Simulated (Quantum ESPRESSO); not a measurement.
# Single-point calculation of AlN (part 2 of 2)

The same run, continued: AlN (P6₃mc, 4 atoms in the cell); Kohn-Sham DFT of a periodic cell, LDA, PseudoDojo 0.4.1 SR LDA standard, no spin polarisation (Quantum ESPRESSO 7.5); cutoff 1142.88 eV, 10×10×6 k-mesh, fermi-dirac of 0.05 eV. The structure derives from an entry of the Crystallography Open Database. The volume is scaled by 1.02.

Geometry of the input (Å; fractional positions):
```
3.1336  0.0000  0.0000
-1.5668  2.7138  0.0000
0.0000  0.0000  5.0140
Al 0.6667  0.3333  0.5000
Al 0.3333  0.6667  0.0000
N  0.6667  0.3333  0.8800
N  0.3333  0.6667  0.3800
```

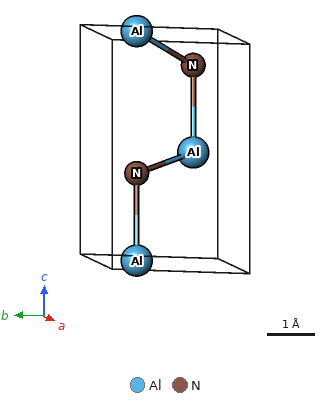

The structure (ball-and-stick view of the cell of the calculation, seen at an oblique angle).

Output, continued
```
    -7.8675  -6.8315   1.9971   4.7261   5.9159   5.9159   6.2427   6.2427
    12.0724  13.1298  16.4468  17.4056  17.4689  17.4689

          k = 0.0000 0.0000-0.3125 (  3760 PWs)   bands (ev):

    -7.3937  -7.3937   3.3066   3.3066   6.0769   6.0769   6.0769   6.0769
    12.8446  12.8446  16.5999  16.6000  17.7655  17.7655

          k = 0.0000 0.1155 0.0000 (  3753 PWs)   bands (ev):

    -8.1548  -6.0482   0.8019   5.1799   5.5968   5.8480   6.3911   6.5312
    11.2350  13.4836  16.4044  16.6772  17.7922  18.9470

          k = 0.0000 0.1155 0.1042 (  3749 PWs)   bands (ev):

    -8.0504  -6.2514   1.1523   5.2266   5.5375   5.6456   6.3207   6.3329
    11.5950  13.5450  16.1535  16.6907  17.7426  18.4604

          k = 0.0000 0.1155 0.2083 (  3747 PWs)   bands (ev):

    -7.7477  -6.7352   2.0632   4.5172   5.4525   5.7817   6.0126   6.1780
    12.3739  13.5641  15.8035  16.5238  17.7739  17.8298

          k = 0.0000 0.1155-0.3125 (  3730 PWs)   bands (ev):

    -7.2833  -7.2833   3.2700   3.2700   5.7138   5.7138   5.9752   5.9752
    13.1496  13.1496  15.9865  15.9865  17.9958  17.9959

          k = 0.0000 0.2309 0.0000 (  3751 PWs)   bands (ev):

    -7.7905  -5.8606   1.2387   3.8798   4.7475   5.2424   6.2860   6.3271
    12.2461  14.1444  15.0812  16.0510  18.4459  18.4715

          k = 0.0000 0.2309 0.1042 (  3749 PWs)   bands (ev):

    -7.6916  -6.0381   1.4996   3.9737   4.5348   5.3034   6.2010   6.2052
    12.3328  14.1956  14.9871  16.0773  17.9337  18.3893

          k = 0.0000 0.2309 0.2083 (  3757 PWs)   bands (ev):

    -7.4062  -6.4704   2.1571   3.7279   4.5601   5.4756   5.7731   5.9940
    12.6584  13.9070  15.1386  16.0424  17.6337  18.4464

          k = 0.0000 0.2309-0.3125 (  3744 PWs)   bands (ev):

    -6.9728  -6.9728   2.9695   2.9695   5.1370   5.1370   5.7251   5.7251
    13.2421  13.2421  15.6494  15.6494  17.9477  17.9477

          k = 0.0000 0.3464 0.0000 (  3749 PWs)   bands (ev):

    -7.2441  -5.6483   1.9189   2.5347   3.6386   4.8811   5.9125   6.1227
    12.7097  13.5018  14.2688  16.5610  17.9029  17.9376

          k = 0.0000 0.3464 0.1042 (  3753 PWs)   bands (ev):

    -7.1562  -5.7812   1.8072   2.8739   3.5108   4.9512   5.9359   6.0225
    12.4199  13.4035  14.7343  16.5358  17.4640  18.1128

          k = 0.0000 0.3464 0.2083 (  3740 PWs)   bands (ev):

    -6.9055  -6.1193   1.8651   2.6733   4.0806   5.1505   5.7104   5.7646
    12.2301  13.1457  15.2842  16.3926  17.4197  18.3949

          k = 0.0000 0.3464-0.3125 (  3744 PWs)   bands (ev):

    -6.5336  -6.5336   2.1892   2.1892   5.0133   5.0133   5.4431   5.4431
    12.5819  12.5819  15.9118  15.9118  17.8252  17.8252

          k = 0.0000 0.4619 0.0000 (  3741 PWs)   bands (ev):

    -6.6431  -5.5580   1.5526   2.7026   2.8419   4.6261   5.2814   5.9829
    12.3995  12.5939  14.4540  16.5927  17.4203  18.2545

          k = 0.0000 0.4619 0.1042 (  3738 PWs)   bands (ev):

    -6.5743  -5.6325   1.3508   2.3887   3.3407   4.7013   5.4901   5.8710
    12.0028  12.5735  15.0819  16.2284  17.7091  18.0425

          k = 0.0000 0.4619 0.2083 (  3744 PWs)   bands (ev):

    -6.3828  -5.8369   1.2090   1.8253   4.2707   4.9157   5.5850   5.6185
    11.6511  12.4896  15.3904  16.2176  17.6193  18.3729

          k = 0.0000 0.4619-0.3125 (  3746 PWs)   bands (ev):

    -6.1133  -6.1133   1.3781   1.3781   5.1584   5.1584   5.2329   5.2329
    11.9791  11.9791  15.7567  15.7567  17.9547  17.9547

          k = 0.0000-0.5774 0.0000 (  3738 PWs)   bands (ev):

    -6.3086  -5.6070   1.2001   2.4704   3.2717   4.5353   4.8236   5.9292
    12.2201  12.2693  14.5287  16.6143  17.2539  18.3418

          k = 0.0000-0.5774 0.1042 (  3732 PWs)   bands (ev):

    -6.2565  -5.6452   1.0508   2.1027   3.6614   4.6121   5.1653   5.8133
    11.7986  12.2860  15.2341  16.0913  17.5612  18.4670

          k = 0.0000-0.5774 0.2083 (  3744 PWs)   bands (ev):

    -6.1161  -5.7587   0.9066   1.4843   4.4768   4.8313   5.5182   5.5238
    11.4180  12.2507  15.4107  16.0875  17.5884  18.3937

          k = 0.0000-0.5774-0.3125 (  3752 PWs)   bands (ev):

    -5.9308  -5.9308   1.0413   1.0413   5.1563   5.1563   5.2449   5.2449
    11.7553  11.7553  15.6068  15.6068  18.0217  18.0217

          k = 0.1000 0.1732 0.0000 (  3753 PWs)   bands (ev):

    -7.9091  -5.9181   1.0952   4.4425   4.7086   5.5822   6.2114   6.4013
    12.0209  14.2215  15.5670  15.7821  18.2210  18.4150

          k = 0.1000 0.1732 0.1042 (  3753 PWs)   bands (ev):

    -7.8082  -6.1043   1.3919   4.5506   4.5759   5.4688   6.1367   6.2819
    12.2124  14.2644  15.3143  15.8677  18.0084  18.3188

          k = 0.1000 0.1732 0.2083 (  3747 PWs)   bands (ev):

    -7.5168  -6.5543   2.1507   4.0091   4.8586   5.4280   5.9345   5.9462
    12.7181  14.0572  15.1667  15.9293  17.6981  18.2396

          k = 0.1000 0.1732-0.3125 (  3750 PWs)   bands (ev):

    -7.0726  -7.0726   3.1087   3.1087   5.2859   5.2859   5.7479   5.7479
    13.3970  13.3970  15.5717  15.5717  17.9351  17.9351

          k = 0.1000 0.2887 0.0000 (  3738 PWs)   bands (ev):

    -7.4515  -5.7152   1.6567   3.2172   3.8025   5.0358   5.9615   6.0987
    12.9072  14.2125  14.4888  15.8159  17.5117  18.0068

          k = 0.1000 0.2887 0.1042 (  3747 PWs)   bands (ev):

    -7.3589  -5.8663   1.7738   3.3411   3.7861   4.9659   5.8388   6.1239
    12.7857  14.0662  14.7293  15.8838  17.4417  18.2198

          k = 0.1000 0.2887 0.2083 (  3753 PWs)   bands (ev):

    -7.0933  -6.2436   2.0974   3.0872   4.2627   4.9987   5.5624   5.9009
    12.7640  13.6451  15.2375  15.9759  17.4032  18.1965

          k = 0.1000 0.2887-0.3125 (  3754 PWs)   bands (ev):

    -6.6952  -6.6952   2.5696   2.5696   4.9465   4.9465   5.4497   5.4497
    13.1052  13.1052  15.7710  15.7710  17.6512  17.6513

          k = 0.1000 0.4041 0.0000 (  3747 PWs)   bands (ev):

    -6.8664  -5.5602   2.0533   2.4254   3.0778   4.4878   5.5761   5.7382
    12.8859  13.1416  14.5187  16.4382  17.1924  18.2677

          k = 0.1000 0.4041 0.1042 (  3732 PWs)   bands (ev):

    -6.7891  -5.6588   1.7336   2.5863   3.3180   4.4946   5.5420   5.8072
    12.5001  13.2488  14.8281  16.3984  17.2106  18.0557

          k = 0.1000 0.4041 0.2083 (  3742 PWs)   bands (ev):

    -6.5712  -5.9198   1.5979   2.1957   4.1074   4.7280   5.2279   5.8503
    12.2393  13.0536  15.2732  16.4900  17.1332  17.9218

          k = 0.1000 0.4041-0.3125 (  3742 PWs)   bands (ev):

    -6.2563  -6.2563   1.7844   1.7844   4.6993   4.6993   5.4177   5.4177
    12.5260  12.5260  15.9293  15.9293  17.5307  17.5307

          k = 0.1000 0.5196 0.0000 (  3729 PWs)   bands (ev):

    -6.3455  -5.5749   1.3847   2.6074   3.2035   4.1816   4.9433   5.6020
    12.2704  12.8180  14.7668  16.5246  17.1222  18.2976

          k = 0.1000 0.5196 0.1042 (  3733 PWs)   bands (ev):

    -6.2905  -5.6197   1.2363   2.2372   3.5543   4.3271   5.1943   5.5295
    12.0075  12.8631  15.1993  16.1193  17.1720  18.2809

          k = 0.1000 0.5196 0.2083 (  3741 PWs)   bands (ev):

    -6.1409  -5.7496   1.0928   1.6472   4.0612   4.8481   5.0191   5.7275
    11.7938  12.7297  15.4232  16.2859  16.7874  18.1163

          k = 0.1000 0.5196-0.3125 (  3746 PWs)   bands (ev):

    -5.9406  -5.9406   1.2220   1.2220   4.5242   4.5242   5.5273   5.5273
    12.1569  12.1569  15.7611  15.7611  17.5060  17.5061

          k = 0.2000 0.3464 0.0000 (  3743 PWs)   bands (ev):

    -6.9483  -5.5644   2.3029   2.6724   2.8293   4.4802   5.3928   5.6978
    13.1245  13.7364  14.8965  15.8121  17.0718  17.8836

          k = 0.2000 0.3464 0.1042 (  3738 PWs)   bands (ev):

    -6.8681  -5.6721   2.0094   2.6071   3.4331   4.2982   5.2528   5.8783
    13.1620  13.4631  15.0017  15.9106  17.2979  17.7754

          k = 0.2000 0.3464 0.2083 (  3736 PWs)   bands (ev):

    -6.6414  -5.9538   1.8850   2.3665   4.2022   4.3238   4.9807   5.9172
    13.0743  13.1443  15.3603  16.0378  17.5009  17.5813

          k = 0.2000 0.3464-0.3125 (  3736 PWs)   bands (ev):

    -6.3113  -6.3113   2.0501   2.0501   4.3960   4.3960   5.4360   5.4360
    13.0195  13.0195  15.8337  15.8337  17.4524  17.4524

          k = 0.2000 0.4619 0.0000 (  3736 PWs)   bands (ev):

    -6.3988  -5.5296   1.8741   2.6485   3.1066   3.7610   4.9687   5.1331
    12.2061  13.9872  15.2117  16.2345  17.0567  18.2804

          k = 0.2000 0.4619 0.1042 (  3735 PWs)   bands (ev):

    -6.3397  -5.5842   1.7412   2.2722   3.4651   3.8889   4.7820   5.4689
    12.3526  13.8605  15.0280  16.1403  17.2951  17.8829

          k = 0.2000 0.4619 0.2083 (  3730 PWs)   bands (ev):

    -6.1777  -5.7383   1.5529   1.8967   3.4849   4.2466   4.8992   5.8216
    12.5976  13.4200  15.1229  15.8976  17.3583  17.7073

          k = 0.2000 0.4619-0.3125 (  3730 PWs)   bands (ev):

    -5.9563  -5.9563   1.6054   1.6054   3.8003   3.8003   5.6220   5.6220
    12.9191  12.9191  15.5227  15.5227  17.5320  17.5320

          k = 0.2000 0.5774 0.0000 (  3738 PWs)   bands (ev):

    -6.0795  -5.6100   1.5583   2.7379   3.3437   3.6330   4.6696   4.8423
    11.8541  13.9433  15.4418  16.3354  17.1468  18.1407

          k = 0.2000 0.5774 0.1042 (  3741 PWs)   bands (ev):

    -6.0399  -5.6307   1.4708   2.3703   3.0921   4.2735   4.5626   5.1482
    12.0321  13.9158  15.2436  15.9361  17.2994  18.0408

          k = 0.2000 0.5774 0.2083 (  3727 PWs)   bands (ev):

    -5.9360  -5.6966   1.3447   1.7961   3.1832   4.0924   5.1276   5.6883
    12.3731  13.5807  15.2025  15.4090  17.3451  17.8328

          k = 0.2000 0.5774-0.3125 (  3734 PWs)   bands (ev):

    -5.8068  -5.8068   1.4235   1.4235   3.5705   3.5705   5.7129   5.7129
    12.8774  12.8774  15.3299  15.3299  17.4986  17.4986

          k = 0.3000 0.5196 0.0000 (  3733 PWs)   bands (ev):

    -5.9664  -5.6336   1.8315   2.6592   3.0940   3.8213   4.3393   4.5853
    11.6327  14.6371  15.8198  16.1554  17.4303  17.9765

          k = 0.3000 0.5196 0.1042 (  3725 PWs)   bands (ev):

    -5.9346  -5.6444   1.8825   2.2609   2.7773   4.0792   4.4218   5.0277
    11.9936  14.5419  15.3029  15.7640  17.7327  17.8506

          k = 0.3000 0.5196 0.2083 (  3723 PWs)   bands (ev):

    -5.8533  -5.6835   1.8267   1.8425   2.6190   3.5652   5.2600   5.6407
    12.8115  14.0425  14.8291  14.9864  17.8428  17.9757

          k = 0.3000 0.5196-0.3125 (  3736 PWs)   bands (ev):

    -5.7577  -5.7577   1.7013   1.7013   2.9970   2.9970   5.7731   5.7731
    13.5065  13.5065  14.6414  14.6414  17.9534  17.9534

     the Fermi energy is     9.1027 ev

!    total energy              =     -51.37041381 Ry
     estimated scf accuracy    <          2.3E-10 Ry
     smearing contrib. (-TS)   =      -0.00000000 Ry
     internal energy E=F+TS    =     -51.37041381 Ry

     The total energy is F=E-TS. E is the sum of the following terms:
     one-electron contribution =      -2.54774482 Ry
     hartree contribution      =      11.30997189 Ry
     xc contribution           =     -16.93229593 Ry
     ewald contribution        =     -43.20034495 Ry

     convergence has been achieved in  11 iterations

     Forces acting on atoms (cartesian axes, Ry/au):

     atom    1 type  1   force =    -0.00000000   -0.00000000   -0.00389673
     atom    2 type  1   force =    -0.00000000   -0.00000000   -0.00389673
     atom    3 type  2   force =     0.00000000    0.00000000    0.00389673
     atom    4 type  2   force =    -0.00000000    0.00000000    0.00389673

     Total force =     0.007793     Total SCF correction =     0.000000

     Computing stress (Cartesian axis) and pressure

          total   stress  (Ry/bohr**3)                   (kbar)     P=      -94.23
  -0.00068281   0.00000000   0.00000000         -100.45        0.00        0.00
   0.00000000  -0.00068281   0.00000000            0.00     -100.45        0.00
   0.00000000   0.00000000  -0.00055604            0.00        0.00      -81.80

=------------------------------------------------------------------------------=
   JOB DONE.
=------------------------------------------------------------------------------=
```

Key numbers

| quantity | value |
| --- | --- |
| outcome | converged |
| space group (tolerance 0.01 Å) | P6₃mc (186) |
| electrons treated | 16 |
| free energy | −698.9301 eV |
| Fermi energy | 9.103 eV |
| gap on the k-point mesh | 4.08 eV |
| pressure | −9.42 GPa |
| largest force (length of the vector) | 0.100 eV/Å |
| hardware | 1 thread of Arm Neoverse V2, 24 GiB of memory available, shared host |
| wall time | 41 s |
| peak memory | 0.1 GiB |

Notes

The cell is under a tension of 9.4 GPa at this level, so it is not at its equilibrium volume.
